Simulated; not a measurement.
**Pt8Se15: nudged elastic band (part 1 of 4)**

The run: nudged elastic band of Pt8Se15 (defect cell, 23 atoms in the cell). Method and program: DFT with PBE, PAW plane waves, no spin polarisation.

The structure derives from an entry of the Crystallography Open Database. Figures and captions count atoms from 1; the log counts them from 0 in places.

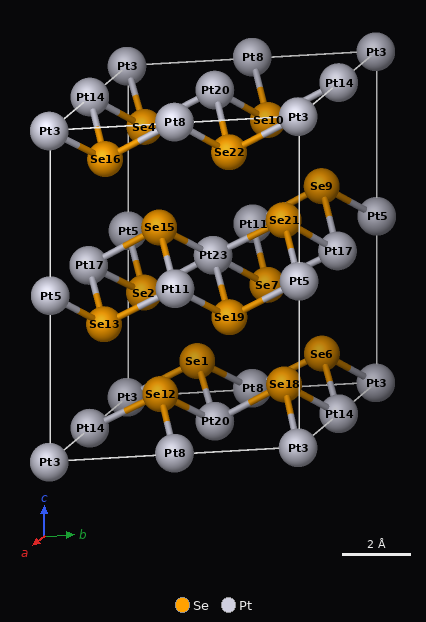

Fig. 1: The starting structure (ball-and-stick view of the cell of the calculation, seen slightly off an axis; atoms are numbered from 1 in the order of the input).

Summary:

| quantity | value |
| --- | --- |
| outcome | converged |
| highest image above the start | 1.546 eV |
| highest image above the end | 1.546 eV |
| electrons treated | 384 |
| hardware | 4 threads of Arm Neoverse V1, 24 GiB of memory available, shared host |
| wall time | 18 min (CPU time 49 min) |
| peak memory | 4.9 GiB |

Remarks:

Spin–orbit coupling is left out, which matters for Pt. Whether the highest image is a saddle point, and of what order, was not checked.

Input:
```yaml
crystal:
  lattice:
    - [7.53016193, -4.0e-08, 0.0]
    - [-3.76508, 6.52131208, 0.0]
    - [0.0, 0.0, 10.163232]
  atoms:
    - { symbol: Se, position: [0.16459909, 0.32947848, 0.12507727] }
    - { symbol: Se, position: [0.33114253, 0.16754479, 0.37170206] }
    - { symbol: Pt, position: [0.00109692, -0.0040641, -0.00180904] }
    - { symbol: Se, position: [0.32928133, 0.16876678, 0.87165491] }
    - { symbol: Pt, position: [-0.00072102, -0.00078839, 0.50061873] }
    - { symbol: Se, position: [0.1690402, 0.83185703, 0.12675608] }
    - { symbol: Se, position: [0.3330739, 0.66388164, 0.37382926] }
    - { symbol: Pt, position: [-0.00436042, 0.49758411, 0.00244214] }
    - { symbol: Se, position: [0.16326657, 0.82891332, 0.63136504] }
    - { symbol: Se, position: [0.3314741, 0.66551746, 0.871334] }
    - { symbol: Pt, position: [-0.00315004, 0.49985442, 0.49942828] }
    - { symbol: Se, position: [0.67371003, 0.340083, 0.12474568] }
    - { symbol: Se, position: [0.83358087, 0.16395285, 0.37469552] }
    - { symbol: Pt, position: [0.49710749, 0.00171898, 0.00196151] }
    - { symbol: Se, position: [0.66513051, 0.33281054, 0.62647891] }
    - { symbol: Se, position: [0.83454433, 0.16843032, 0.87353782] }
    - { symbol: Pt, position: [0.50603358, -0.00024686, 0.4953903] }
    - { symbol: Se, position: [0.66800569, 0.83585066, 0.13111901] }
    - { symbol: Se, position: [0.83205209, 0.66708915, 0.37367375] }
    - { symbol: Pt, position: [0.50299269, 0.50591099, 0.0021495] }
    - { symbol: Se, position: [0.66787547, 0.83383804, 0.62725766] }
    - { symbol: Se, position: [0.83890789, 0.66798202, 0.87319003] }
    - { symbol: Pt, position: [0.49994708, 0.49769726, 0.50302287] }
kpoints:
  mp_grid: { grid: [2, 2, 2] }
magnetization:
  spin_polarized: false
scf:
  occupations: { method: cold, width: 0.15 }
hamiltonian:
  pseudopotentials: { kind: paw }
  xc: pbe
basis:
  ecutwfc: 420
neb:
  images: 5
  relax_end_points: true
  climbing: true
  f_tol: 0.05
  max_iterations: 40
  order_check: false
  final_atoms:
    - { symbol: Se, position: [0.16459909, 0.32947848, 0.12507727] }
    - { symbol: Se, position: [0.33114253, 0.16754479, 0.37170206] }
    - { symbol: Pt, position: [0.00109692, -0.0040641, -0.00180904] }
    - { symbol: Se, position: [0.32928133, 0.16876678, 0.87165491] }
    - { symbol: Pt, position: [-0.00072102, -0.00078839, 0.50061873] }
    - { symbol: Se, position: [0.1690402, 0.83185703, 0.12675608] }
    - { symbol: Se, position: [0.3330739, 0.66388164, 0.37382926] }
    - { symbol: Pt, position: [-0.00436042, 0.49758411, 0.00244214] }
    - { symbol: Se, position: [0.16326657, 0.82891332, 0.63136504] }
    - { symbol: Se, position: [0.16911709, 0.33226858, 0.62575945] }
    - { symbol: Pt, position: [-0.00315004, 0.49985442, 0.49942828] }
    - { symbol: Se, position: [0.67371003, 0.340083, 0.12474568] }
    - { symbol: Se, position: [0.83358087, 0.16395285, 0.37469552] }
    - { symbol: Pt, position: [0.49710749, 0.00171898, 0.00196151] }
    - { symbol: Se, position: [0.66513051, 0.33281054, 0.62647891] }
    - { symbol: Se, position: [0.83454433, 0.16843032, 0.87353782] }
    - { symbol: Pt, position: [0.50603358, -0.00024686, 0.4953903] }
    - { symbol: Se, position: [0.66800569, 0.83585066, 0.13111901] }
    - { symbol: Se, position: [0.83205209, 0.66708915, 0.37367375] }
    - { symbol: Pt, position: [0.50299269, 0.50591099, 0.0021495] }
    - { symbol: Se, position: [0.66787547, 0.83383804, 0.62725766] }
    - { symbol: Se, position: [0.83890789, 0.66798202, 0.87319003] }
    - { symbol: Pt, position: [0.49994708, 0.49769726, 0.50302287] }
```

Launch command:
```bash
dft run input.yaml --threads 4 --pin off --max-ram 8192MiB --backend cpu --events-out ev --progress --plain --runs-dir out
```

What the program printed:
```
Warning: neb: disabling space-group detection — the band's intermediate images generally break the endpoint symmetry, so no spatial operation reduces the k-mesh or symmetrises the density, except that a semilocal band can use its path's symmetry ahead of convergence; time reversal is kept, so that k and −k are solved as one point where they differ and the mesh holds both, and exact exchange and, on two spinor components, a DFT+U term hold to it where the run has them: on two components no moment then forms, and a state that bears one, which a typed moment (crystal.atoms[].spin; refused beside efield: under a hybrid functional) reaches, can lie lower, under hf by electronvolts; crystal.symmetry.detect: false (a key that needs symmetry detection or time reversal refuses this as the deck is read) with time_reversal: false beside it drops time reversal too
Engine: dft, aarch64-unknown-linux-gnu
Pseudopotentials: kind: paw
Pseudopotential: Se, paw, valence charge 16, recommended cutoff 420 eV (normal), Se.paw
Pseudopotential: Pt, paw, valence charge 18, recommended cutoff 420 eV (normal), Pt.paw
Functional definition: PBE
  parameter kappa = 0.804
  parameter beta = 0.06672455060314922
  exchange = pbe_x(kappa = kappa, mu = beta*pi^2/3)
  correlation = pbe_c(beta = beta)
parallel-image band execution: 4 concurrent image workers
NEB image 0
Crystal: 23 atoms, lattice volume = 499.081 Å³
Basis set: ecut = 420 eV, 9837 PW (Γ), exchange–correlation on 108×108×144 points (8 copies of the dense FFT grid, shifted against one another)
Bands: 231, of which v1, the nominal top of the filled ones, is band 192 counted from 1 (191 counted from 0)
Symmetry: 1 space group operations
k-points: 8
Non-local potential: Se, projectors of the file, l = 0: 2, l = 1: 2, l = 2: 3, l = 3: 1
Non-local potential: Pt, projectors of the file, l = 0: 3, l = 1: 2, l = 2: 2, l = 3: 1
PAW form: soft (Blöchl's): semilocal exchange-correlation on the pseudo side does not see the compensation charge
PAW one-centre angular grid: Se, 590 points (default); XC on 64 Gauss nodes
PAW one-centre angular grid: Pt, 590 points (default); XC on 64 Gauss nodes
Initial density: superposition of atomic densities (neutral atoms: chi_scale 0, normalization atom), corrected by the library's trained network
Initial wavefunctions: pseudopotential atomic-orbital guess
Functional: x = pbe(κ = 0.804, μ = 0.2195149727645171), c = pbe(β = 0.06672455060314922)
SCF iter   1: F=—  HF=-182227.704157 eV  |F-HF|=—  |Δ(HF+E_count)|=         —  Δρ=4.10e-3  dr2=2.78e-1  ethr=1.77e-3  ⟨swp⟩=5.0  Hψ=6196  notcnv=0  defer=31
preconditioner: auto → LDOS  [metal: Δε(μ)=0.067 eV  Ē_g=9.760 eV  σ=0.150 eV  W_gap=0.32  n_scr=134 (ndim 8)  ℏωp=21.7 eV  f_vac=0.062  D(μ)=10.48/eV (n_scr^D=60)  β→1.0]
SCF iter   2: F=—  HF=-182227.689496 eV  |F-HF|=—  |Δ(HF+E_count)|=   1.47e-2  S|Δr|=    0.00e0  Δρ=2.87e-3  dr2=6.91e-2  ethr=7.25e-5  ⟨swp⟩=2.0  Hψ=2638  notcnv=0  defer=86
SCF iter   3: F=—  HF=-182227.681782 eV  |F-HF|=—  |Δ(HF+E_count)|=   7.71e-3  S|Δr|=    0.00e0  Δρ=1.62e-3  dr2=4.27e-2  ethr=1.80e-5  ⟨swp⟩=2.1  Hψ=2922  notcnv=0  defer=86
SCF iter   4: F=—  HF=-182227.677550 eV  |F-HF|=—  |Δ(HF+E_count)|=   4.23e-3  S|Δr|=    0.00e0  Δρ=9.62e-4  dr2=1.21e-2  ethr=1.11e-5  ⟨swp⟩=2.0  Hψ=2157  notcnv=0  defer=86
SCF iter   5: F=—  HF=-182227.676189 eV  |F-HF|=—  |Δ(HF+E_count)|=   1.36e-3  S|Δr|=    0.00e0  Δρ=5.21e-4  dr2=2.59e-3  ethr=3.15e-6  ⟨swp⟩=2.0  Hψ=2168  notcnv=0  defer=86
SCF iter   6: F=—  HF=-182227.675895 eV  |F-HF|=—  |Δ(HF+E_count)|=   2.94e-4  S|Δr|=    0.00e0  Δρ=2.37e-4  dr2=7.32e-4  ethr=6.76e-7  ⟨swp⟩=2.0  Hψ=3056  notcnv=0  defer=86
SCF iter   7: F=—  HF=-182227.675846 eV  |F-HF|=—  |Δ(HF+E_count)|=   4.93e-5  S|Δr|=    0.00e0  Δρ=1.46e-4  dr2=2.85e-4  ethr=1.91e-7  ⟨swp⟩=2.0  Hψ=2075  notcnv=0  defer=86
SCF iter   8: F=—  HF=-182227.675839 eV  |F-HF|=—  |Δ(HF+E_count)|=   6.39e-6  S|Δr|=    0.00e0  Δρ=7.73e-5  dr2=8.45e-5  ethr=7.43e-8  ⟨swp⟩=2.0  Hψ=2132  notcnv=0  defer=86
SCF iter   9: F=—  HF=-182227.675784 eV  |F-HF|=—  |Δ(HF+E_count)|=   5.51e-5  S|Δr|=    0.00e0  Δρ=3.18e-5  dr2=1.23e-5  ethr=2.20e-8  ⟨swp⟩=2.0  Hψ=2311  notcnv=0  defer=67
SCF iter  10: F=—  HF=-182227.675784 eV  |F-HF|=—  |Δ(HF+E_count)|=   6.88e-7  S|Δr|=    0.00e0  Δρ=1.12e-5  dr2=1.04e-6  ethr=3.21e-9  ⟨swp⟩=2.0  Hψ=2213  notcnv=0  defer=67
SCF iter  11: F=—  HF=-182227.675784 eV  |F-HF|=—  |Δ(HF+E_count)|=   5.39e-8  S|Δr|=    0.00e0  Δρ=5.14e-6  dr2=2.08e-7  ethr=2.72e-10  ⟨swp⟩=2.0  Hψ=2285  notcnv=0  defer=67
SCF iter  12: F=-182227.675784 eV  HF=-182227.675784 eV  |F-HF|=3.02e-8  |Δ(HF+E_count)|=   4.05e-9  S|Δr|=    0.00e0  Δρ=2.37e-6  dr2=4.47e-8  ethr=2.60e-11  ⟨swp⟩=4.0  Hψ=5298  notcnv=0
SCF 1 converged in 12 iterations: F = -182227.675784 eV  dr2 = 4.47e-8
  greatest PAW one-centre occupation: 1.000 electrons in one spin orbital (limit 2), on the Pt atom at site 7 (counted from 0), in its partial waves of l = 0
NSCF: frozen V_eff on 8 k-points
NEB image 6
SCF iter   1: F=—  HF=-182227.705570 eV  |F-HF|=—  |Δ(HF+E_count)|=         —  Δρ=3.90e-3  dr2=2.26e-1  ethr=1.77e-3  ⟨swp⟩=5.0  Hψ=6211  notcnv=0  defer=27
preconditioner: auto → LDOS  [metal: Δε(μ)=0.056 eV  Ē_g=9.773 eV  σ=0.150 eV  W_gap=0.27  n_scr=134 (ndim 8)  ℏωp=21.7 eV  f_vac=0.064  D(μ)=10.60/eV (n_scr^D=60)  β→1.0]
SCF iter   2: F=—  HF=-182227.695350 eV  |F-HF|=—  |Δ(HF+E_count)|=   1.02e-2  S|Δr|=    0.00e0  Δρ=2.68e-3  dr2=5.89e-2  ethr=5.87e-5  ⟨swp⟩=2.0  Hψ=2653  notcnv=0  defer=73
SCF iter   3: F=—  HF=-182227.688688 eV  |F-HF|=—  |Δ(HF+E_count)|=   6.66e-3  S|Δr|=    0.00e0  Δρ=1.48e-3  dr2=3.45e-2  ethr=1.53e-5  ⟨swp⟩=2.0  Hψ=2957  notcnv=0  defer=73
SCF iter   4: F=—  HF=-182227.684928 eV  |F-HF|=—  |Δ(HF+E_count)|=   3.76e-3  S|Δr|=    0.00e0  Δρ=8.24e-4  dr2=9.58e-3  ethr=8.98e-6  ⟨swp⟩=2.0  Hψ=2127  notcnv=0  defer=73
SCF iter   5: F=—  HF=-182227.683723 eV  |F-HF|=—  |Δ(HF+E_count)|=   1.20e-3  S|Δr|=    0.00e0  Δρ=3.50e-4  dr2=1.28e-3  ethr=2.49e-6  ⟨swp⟩=2.0  Hψ=2087  notcnv=0  defer=73
SCF iter   6: F=—  HF=-182227.683577 eV  |F-HF|=—  |Δ(HF+E_count)|=   1.46e-4  S|Δr|=    0.00e0  Δρ=1.65e-4  dr2=3.78e-4  ethr=3.33e-7  ⟨swp⟩=2.0  Hψ=2213  notcnv=0  defer=73
SCF iter   7: F=—  HF=-182227.683528 eV  |F-HF|=—  |Δ(HF+E_count)|=   4.92e-5  S|Δr|=    0.00e0  Δρ=9.97e-5  dr2=1.38e-4  ethr=9.84e-8  ⟨swp⟩=2.0  Hψ=2207  notcnv=0  defer=73
SCF iter   8: F=—  HF=-182227.683507 eV  |F-HF|=—  |Δ(HF+E_count)|=   2.14e-5  S|Δr|=    0.00e0  Δρ=5.02e-5  dr2=3.35e-5  ethr=3.59e-8  ⟨swp⟩=2.0  Hψ=2236  notcnv=0  defer=73
SCF iter   9: F=—  HF=-182227.683454 eV  |F-HF|=—  |Δ(HF+E_count)|=   5.32e-5  S|Δr|=    0.00e0  Δρ=1.76e-5  dr2=3.36e-6  ethr=8.72e-9  ⟨swp⟩=2.0  Hψ=2290  notcnv=0  defer=70
SCF iter  10: F=—  HF=-182227.683453 eV  |F-HF|=—  |Δ(HF+E_count)|=   1.22e-7  S|Δr|=    0.00e0  Δρ=6.61e-6  dr2=3.31e-7  ethr=8.75e-10  ⟨swp⟩=2.0  Hψ=2241  notcnv=0  defer=70
SCF iter  11: F=-182227.683454 eV  HF=-182227.683454 eV  |F-HF|=1.85e-8  |Δ(HF+E_count)|=   4.79e-8  S|Δr|=    0.00e0  Δρ=2.94e-6  dr2=5.15e-8  ethr=2.60e-11  ⟨swp⟩=4.0  Hψ=5461  notcnv=0
SCF 2 converged in 11 iterations: F = -182227.683454 eV  dr2 = 5.15e-8
[... from here on the iterations of each SCF are left out, up to the last one ...]
NSCF: frozen V_eff on 8 k-points
NEB end point (image 0): max|allowed force component| = 9.291e-1 eV/Å (the criterion of neb.relax_end_points is 1.000e-2)
NEB end point (image 6): max|allowed force component| = 9.175e-1 eV/Å (the criterion of neb.relax_end_points is 1.000e-2)
NEB image 0, for its relaxation
Initial density: handed on by an earlier stage of this run
Initial wavefunctions: those handed on with the density
preconditioner: auto → LDOS  [metal: Δε(μ)=0.062 eV  Ē_g=9.758 eV  σ=0.150 eV  W_gap=0.29  n_scr=134 (ndim 8)  ℏωp=21.7 eV  f_vac=0.061  D(μ)=11.60/eV (n_scr^D=72)  β→1.0]
SCF 3 converged in 2 iterations: F = -182227.675784 eV  dr2 = 2.66e-8
NEB image 0, for its relaxation
preconditioner: auto → LDOS  [metal: Δε(μ)=0.005 eV  Ē_g=9.818 eV  σ=0.150 eV  W_gap=0.02  n_scr=134 (ndim 8)  ℏωp=21.7 eV  f_vac=0.066  D(μ)=12.31/eV (n_scr^D=96)  β→1.0]
SCF 4 converged in 12 iterations: F = -182227.646679 eV  dr2 = 2.95e-8
NEB image 0, for its relaxation
preconditioner: auto → LDOS  [metal: Δε(μ)=0.070 eV  Ē_g=9.788 eV  σ=0.150 eV  W_gap=0.33  n_scr=134 (ndim 8)  ℏωp=21.7 eV  f_vac=0.062  D(μ)=12.17/eV (n_scr^D=96)  β→1.0]
SCF 5 converged in 12 iterations: F = -182227.907396 eV  dr2 = 3.94e-8
NEB image 0, for its relaxation
preconditioner: auto → LDOS  [metal: Δε(μ)=0.077 eV  Ē_g=9.787 eV  σ=0.150 eV  W_gap=0.36  n_scr=134 (ndim 8)  ℏωp=21.7 eV  f_vac=0.062  D(μ)=11.85/eV (n_scr^D=72)  β→1.0]
SCF 6 converged in 8 iterations: F = -182227.908840 eV  dr2 = 2.87e-8
NEB image 0, for its relaxation
preconditioner: auto → LDOS  [metal: Δε(μ)=0.080 eV  Ē_g=9.787 eV  σ=0.150 eV  W_gap=0.37  n_scr=134 (ndim 8)  ℏωp=21.7 eV  f_vac=0.062  D(μ)=11.73/eV (n_scr^D=72)  β→1.0]
SCF 7 converged in 6 iterations: F = -182227.908924 eV  dr2 = 5.43e-8
NEB image 0
preconditioner: auto → LDOS  [metal: Δε(μ)=0.080 eV  Ē_g=9.783 eV  σ=0.150 eV  W_gap=0.37  n_scr=134 (ndim 8)  ℏωp=21.7 eV  f_vac=0.062  D(μ)=11.73/eV (n_scr^D=72)  β→1.0]
SCF 8 converged in 2 iterations: F = -182227.908924 eV  dr2 = 3.27e-8
NSCF: frozen V_eff on 8 k-points
NEB end point (image 0): relaxed in 40 SCF iterations, 0.233140 eV lower, largest move of an atom 0.083 Å; not tested for a saddle point
NEB image 6, for its relaxation
preconditioner: auto → LDOS  [metal: Δε(μ)=0.011 eV  Ē_g=9.782 eV  σ=0.150 eV  W_gap=0.05  n_scr=134 (ndim 8)  ℏωp=21.7 eV  f_vac=0.062  D(μ)=11.32/eV (n_scr^D=72)  β→1.0]
SCF 9 converged in 2 iterations: F = -182227.683454 eV  dr2 = 3.24e-8
NEB image 6, for its relaxation
preconditioner: auto → LDOS  [metal: Δε(μ)=0.046 eV  Ē_g=9.801 eV  σ=0.150 eV  W_gap=0.22  n_scr=134 (ndim 8)  ℏωp=21.7 eV  f_vac=0.065  D(μ)=11.81/eV (n_scr^D=72)  β→1.0]
SCF 10 converged in 12 iterations: F = -182227.752518 eV  dr2 = 7.31e-8
NEB image 6, for its relaxation
preconditioner: auto → LDOS  [metal: Δε(μ)=0.075 eV  Ē_g=9.781 eV  σ=0.150 eV  W_gap=0.35  n_scr=134 (ndim 8)  ℏωp=21.7 eV  f_vac=0.062  D(μ)=11.70/eV (n_scr^D=72)  β→1.0]
SCF 11 converged in 12 iterations: F = -182227.904975 eV  dr2 = 2.06e-8
NEB image 6, for its relaxation
preconditioner: auto → LDOS  [metal: Δε(μ)=0.076 eV  Ē_g=9.785 eV  σ=0.150 eV  W_gap=0.36  n_scr=134 (ndim 8)  ℏωp=21.7 eV  f_vac=0.062  D(μ)=11.67/eV (n_scr^D=72)  β→1.0]
SCF 12 converged in 8 iterations: F = -182227.908826 eV  dr2 = 6.00e-8
NEB image 6, for its relaxation
preconditioner: auto → LDOS  [metal: Δε(μ)=0.079 eV  Ē_g=9.785 eV  σ=0.150 eV  W_gap=0.37  n_scr=134 (ndim 8)  ℏωp=21.7 eV  f_vac=0.062  D(μ)=11.71/eV (n_scr^D=72)  β→1.0]
SCF 13 converged in 7 iterations: F = -182227.908921 eV  dr2 = 2.66e-8
NEB image 6
preconditioner: auto → LDOS  [metal: Δε(μ)=0.079 eV  Ē_g=9.783 eV  σ=0.150 eV  W_gap=0.37  n_scr=134 (ndim 8)  ℏωp=21.7 eV  f_vac=0.062  D(μ)=11.71/eV (n_scr^D=72)  β→1.0]
SCF 14 converged in 2 iterations: F = -182227.908921 eV  dr2 = 1.22e-8
NSCF: frozen V_eff on 8 k-points
NEB end point (image 6): relaxed in 41 SCF iterations, 0.225467 eV lower, largest move of an atom 0.105 Å; not tested for a saddle point
NEB image 1
preconditioner: auto → LDOS  [metal: Δε(μ)=0.094 eV  Ē_g=9.723 eV  σ=0.150 eV  W_gap=0.32  n_scr=134 (ndim 8)  ℏωp=21.7 eV  f_vac=0.054  D(μ)=8.45/eV (n_scr^D=40)  β→1.0]
SCF 15 converged in 12 iterations: F = -182227.291009 eV  dr2 = 2.08e-8
NEB image 2
preconditioner: auto → LDOS  [metal: Δε(μ)=0.077 eV  Ē_g=9.655 eV  σ=0.150 eV  W_gap=0.32  n_scr=134 (ndim 8)  ℏωp=21.7 eV  f_vac=0.047  D(μ)=8.42/eV (n_scr^D=40)  β→1.0]
SCF 16 converged in 11 iterations: F = -182226.420436 eV  dr2 = 3.22e-8
NEB image 3
preconditioner: auto → LDOS  [metal: Δε(μ)=0.025 eV  Ē_g=9.628 eV  σ=0.150 eV  W_gap=0.11  n_scr=134 (ndim 8)  ℏωp=21.7 eV  f_vac=0.045  D(μ)=10.15/eV (n_scr^D=54)  β→1.0]
SCF 17 converged in 11 iterations: F = -182225.925630 eV  dr2 = 3.02e-8
NEB image 4
SCF 18 converged in 11 iterations: F = -182226.419977 eV  dr2 = 3.11e-8
NEB image 5
preconditioner: auto → LDOS  [metal: Δε(μ)=0.095 eV  Ē_g=9.723 eV  σ=0.150 eV  W_gap=0.32  n_scr=134 (ndim 8)  ℏωp=21.7 eV  f_vac=0.054  D(μ)=8.45/eV (n_scr^D=40)  β→1.0]
SCF 19 converged in 12 iterations: F = -182227.290521 eV  dr2 = 2.04e-8
NEB iter   1: max|band force component| = 8.493e-1 eV/Å  barrier→ = 1.9833 eV  barrier← = 1.9833 eV  Δτ_max = 0.2000 Å  (84 SCF iters)
NEB image 1
preconditioner: auto → LDOS  [metal: Δε(μ)=0.009 eV  Ē_g=9.770 eV  σ=0.150 eV  W_gap=0.04  n_scr=134 (ndim 8)  ℏωp=21.7 eV  f_vac=0.064  D(μ)=10.29/eV (n_scr^D=60)  β→1.0]
SCF 20 converged in 12 iterations: F = -182227.476347 eV  dr2 = 4.55e-8
NEB image 2
preconditioner: auto → LDOS  [metal: Δε(μ)=0.117 eV  Ē_g=9.718 eV  σ=0.150 eV  W_gap=0.36  n_scr=134 (ndim 8)  ℏωp=21.7 eV  f_vac=0.057  D(μ)=6.56/eV (n_scr^D=22)  β→1.0]
SCF 21 converged in 12 iterations: F = -182226.809211 eV  dr2 = 1.95e-8
NEB image 3
preconditioner: auto → LDOS  [metal: Δε(μ)=0.080 eV  Ē_g=9.665 eV  σ=0.150 eV  W_gap=0.37  n_scr=134 (ndim 8)  ℏωp=21.7 eV  f_vac=0.056  D(μ)=4.82/eV (n_scr^D=22)  β→1.0]
SCF 22 converged in 11 iterations: F = -182226.212818 eV  dr2 = 1.56e-8
NEB image 4
preconditioner: auto → LDOS  [metal: Δε(μ)=0.118 eV  Ē_g=9.718 eV  σ=0.150 eV  W_gap=0.36  n_scr=134 (ndim 8)  ℏωp=21.7 eV  f_vac=0.057  D(μ)=6.56/eV (n_scr^D=22)  β→1.0]
SCF 23 converged in 12 iterations: F = -182226.808726 eV  dr2 = 1.95e-8
NEB image 5
preconditioner: auto → LDOS  [metal: Δε(μ)=0.010 eV  Ē_g=9.770 eV  σ=0.150 eV  W_gap=0.04  n_scr=134 (ndim 8)  ℏωp=21.7 eV  f_vac=0.064  D(μ)=10.29/eV (n_scr^D=60)  β→1.0]
SCF 24 converged in 12 iterations: F = -182227.476025 eV  dr2 = 4.64e-8
NEB iter   2: max|band force component| = 7.619e-1 eV/Å  barrier→ = 1.6961 eV  barrier← = 1.6961 eV  Δτ_max = 0.0979 Å  (59 SCF iters)
[... from here on the SCF iterations and repeated set-up lines of each step are left out, up to the last step ...]
NEB image 1
SCF 25 converged in 10 iterations: F = -182227.534121 eV  dr2 = 9.30e-8
NEB image 2
SCF 26 converged in 10 iterations: F = -182226.897671 eV  dr2 = 4.04e-8
NEB image 3
SCF 27 converged in 10 iterations: F = -182226.332546 eV  dr2 = 2.06e-8
NEB image 4
SCF 28 converged in 10 iterations: F = -182226.897594 eV  dr2 = 4.13e-8
```
